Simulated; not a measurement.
System: NaFeO₂, space group R-3m (No. 166).

Structure:
```xyz
4
Lattice="1.5079 0.8706 5.3215 -1.5079 0.8706 5.3215 0.0000 -1.7412 5.3215" Properties=species:S:1:pos:R:3 pbc="T T T"
Na    0.0000    0.0000    0.0000
Fe    0.0000    0.0000    7.9823
O     0.0000    0.0000    3.7401
O     0.0000    0.0000   12.2245
```

Method: plane-wave density functional theory, PAW datasets, Gaussian smearing 0.05 eV: magnetic starts at the geometry given; energies counted from the first row's state on a like mesh; signs (u up, d down) over the magnetic atoms in order. Level: LDA+U, collinear spin. Hubbard U_eff: Fe 4 eV.

- PAW set: soft_2
- wave cutoff: 420 eV
- k mesh of first row: 10×10×10

Key: 1 = ferromagnetic (signs u); 2 = no spin polarisation; 3 = small parallel starting moments (signs u).

What does the calculation give for the energy relative to the first start of each magnetic start?

Among these starts the lowest are no. 1 and no. 3, which are equal within what the calculation resolves; no. 2 is 435 meV/atom higher.

```tsv
magnetic start	energy relative to the first start (meV/atom)	largest moment (μB)	pressure (GPa)	gap on the k mesh (eV)
no. 1	0	3.911	-3.23	1.082
no. 2	435	0.000	-24.76	0.000
no. 3	0	3.911	-3.23	1.082
```

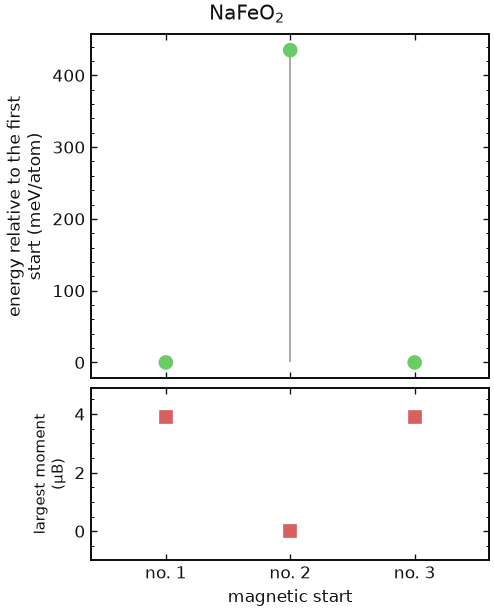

Wall-clock times with 4 atoms in the input, where recorded: LDA+U single point (2 runs), 4.2 to 5.8 s each; LDA+U fixed-volume relaxation, 34 s. They ran on 4 threads of Intel Xeon Platinum 8259CL (Skylake/Cascade Lake). This isn't a like-for-like benchmark. The hosts were shared with other jobs. The program was a development build.
